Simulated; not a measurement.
## In in space group Im-3m: the states at the Fermi level

Input

```yaml
crystal:
  lattice:
    - [-1.88252524, 1.88252524, 1.88252524]
    - [1.88252524, -1.88252524, 1.88252524]
    - [1.88252524, 1.88252524, -1.88252524]
  atoms:
    - { symbol: In, position: [0.0, 0.0, 0.0] }
basis:
  ecutwfc: 420
kpoints:
  mp_grid: { grid: [14, 14, 14] }
hamiltonian:
  xc: pbe
scf:
  occupations: { method: gaussian, width: 0.05 }
output:
  forces: true
  eigenvalues: true
  eigenstates:
    nscf_kmesh: { grid: [34, 34, 34] }
    top_band: c6
    de_dk: true
    localisation: false
  stress: true
checkpoint:
  write: ck
  compress: false
  write_wavefunctions: false
  write_every: 100000
```

Run with:

```sh
dft run input.yaml --threads 1 --pin off --max-ram 3072MiB --backend cpu --events-out ev --progress --plain --runs-dir out
```

Level of theory: DFT PBE, scalar-relativistic, plane waves, PAW; levels and slopes on a dense k mesh at the converged density. No spin polarisation. Mesh 34×34×34, interpolated with the band slopes. Unrelaxed database geometry. The cell comes from a database of computed structures, not from a measurement.

## 1. The sheets

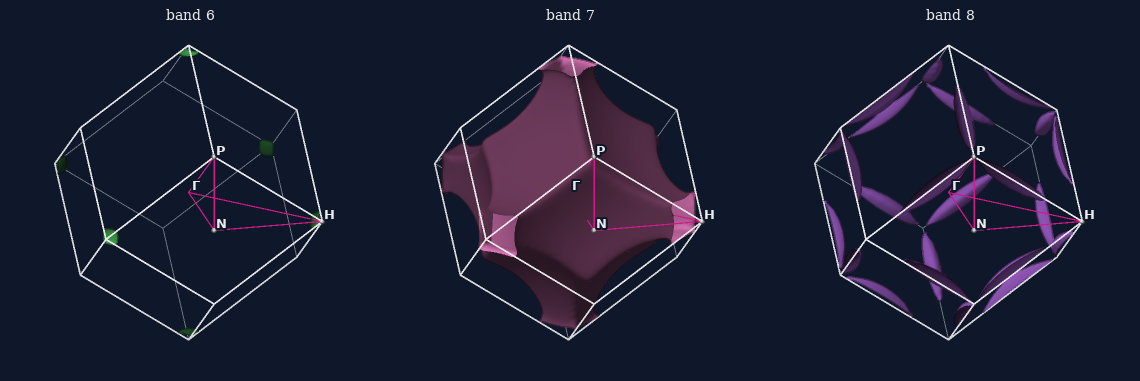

Computed Fermi surface of this crystal. Each panel holds one band. The brighter face of a sheet looks towards empty states.

**Describe the Fermi surface sheet by sheet.**

Three bands cross the Fermi level; this is a three-dimensional metal.

Band 6: one hole pocket centred at H (0.09 % of the zone).
Band 7: a multiply connected open sheet, with filled and empty regions both running through the repeated zones in all directions (the band is filled at N and empty at Γ and H).
Band 8: eight electron pockets on the P–H line (each 0.28 % of the zone).
A pocket cut by a face of the zone is counted once with the part on the opposite face.

**How large are the density of states and the plasma frequency?**

The density of states at the Fermi level is 0.47 states/eV per primitive cell. The intraband plasma frequency is 10 eV in all directions.

## 2. Speeds

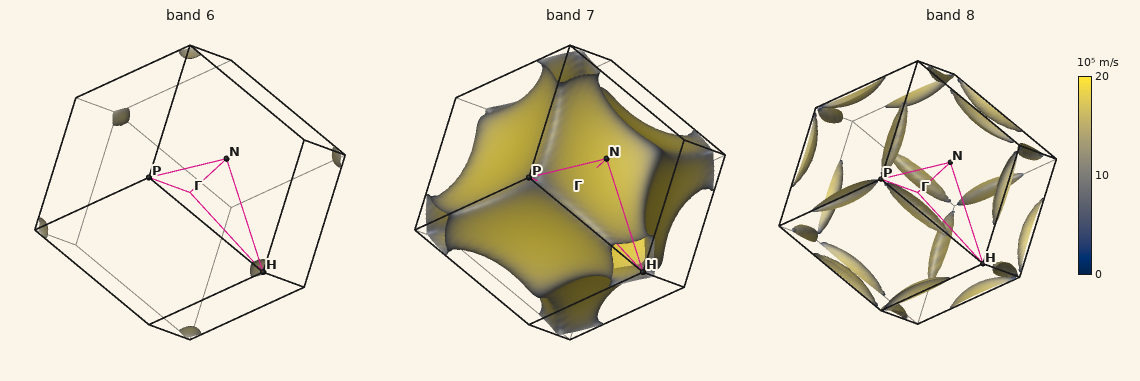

Fermi surface of this crystal, coloured by the Fermi speed.

**How fast are the electrons on each sheet?**

Band 6: 11 to 14 × 10⁵ m/s over most of the sheet, 12 × 10⁵ m/s on average over states. Band 7: 10 to 19 × 10⁵ m/s over most of the sheet, 15 × 10⁵ m/s on average over states. Band 8: 9.1 to 16 × 10⁵ m/s over most of the sheet, 13 × 10⁵ m/s on average over states.

**Which of these bands adds most to the density of states at the Fermi level?**

Band 7, with 0.36 of 0.47 states/eV per cell.

## 3. Cuts and bands

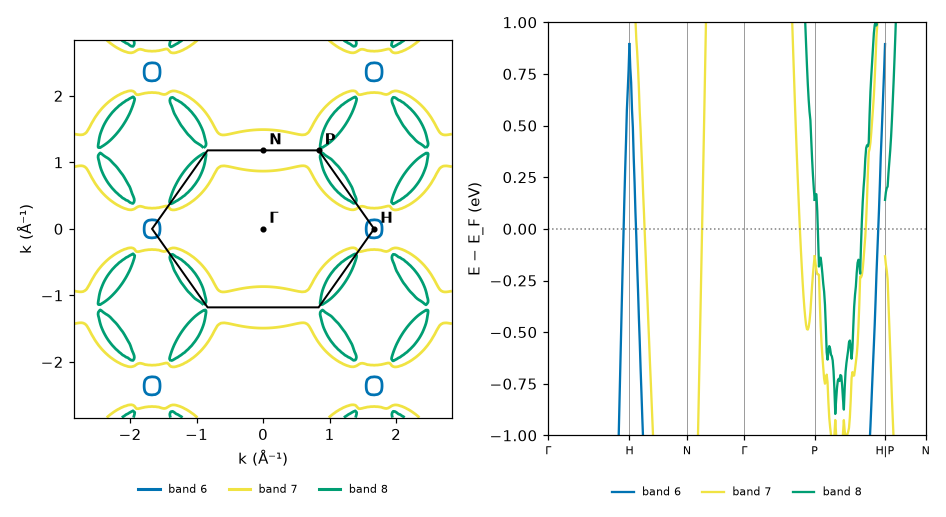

This crystal: cut through the Fermi surface in the plane through Γ, H and P, and the bands that cross the Fermi level.

**Give each band's level at the labelled points, in eV from the Fermi level.**

```csv
band,Γ,H,N
band 6,below,+0.90,below
band 7,above,above,below
band 8,above,above,above
```

Negative values are filled states; "above" and "below" lie outside the plotted window.

Spin-orbit coupling is left out; with In it can split, shift or remove sheets. Necks and pockets thinner than about two mesh steps aren't resolved, so separate pockets may in truth be joined.

Time for the whole run: 8.3 s on 1 thread of INTEL(R) XEON(R) PLATINUM 8581C CPU @ 2.10GHz (Emerald Rapids), on a shared host, peak memory 0.5 GiB.
